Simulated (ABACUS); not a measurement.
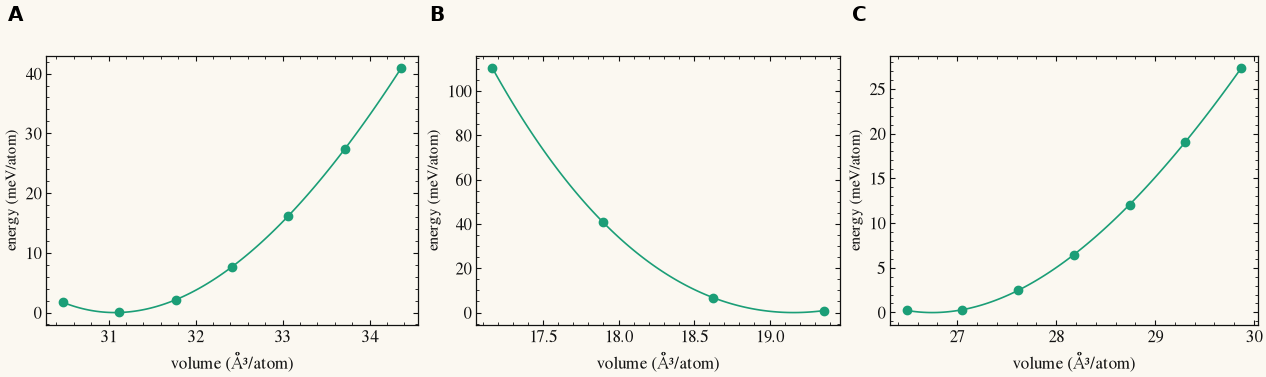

Each panel shows the energy against volume for one of these solids: Pb, C2/m (No. 12); PtS₂, P-3m1 (No. 164); TlCl, Pm-3m (No. 221).

Calculation (ABACUS 3.10.1): DFT in plane waves or numerical atomic orbitals with pseudopotentials, no spin polarisation; energies at scaled volumes of the given cell, shape and fractions fixed, counted from the fit's minimum, third-order Birch-Murnaghan fit. Level: PBEsol.

### Which panel belongs to which solid?

A is Pb (energy from 0.01 meV/atom to 40.90 meV/atom, V0 31.07 Å³/atom, B0 45.8 GPa); B is PtS₂ (energy from 1 meV/atom to 110 meV/atom, V0 19.16 Å³/atom, B0 138 GPa); C is TlCl (energy from 0.24 meV/atom to 27.28 meV/atom, V0 26.75 Å³/atom, B0 30.2 GPa).

For Pb, limits of the calculation: spin-orbit coupling left out, heavy elements; shape and atomic fractions are frozen while scaling, which makes layered, chain and framework solids too stiff.

For PtS₂, limits of the calculation: spin-orbit coupling left out, heavy elements; shape and atomic fractions are frozen while scaling, which makes layered, chain and framework solids too stiff.

For TlCl, limits of the calculation: spin-orbit coupling left out, heavy elements.

Run times: 20 of the runs behind this (PBEsol equation of state; inputs of 2 to 3 atoms) took 2.7 s to 5.7 min of wall time each (median 29 s), on 4 MPI ranks of Intel Xeon 6975P-C (Granite Rapids) or Intel Xeon Platinum 8259CL (Skylake/Cascade Lake). Launch command of the longest: `OMP_NUM_THREADS=1 mpirun -np 4 abacus > log`. The hosts were shared with other jobs.
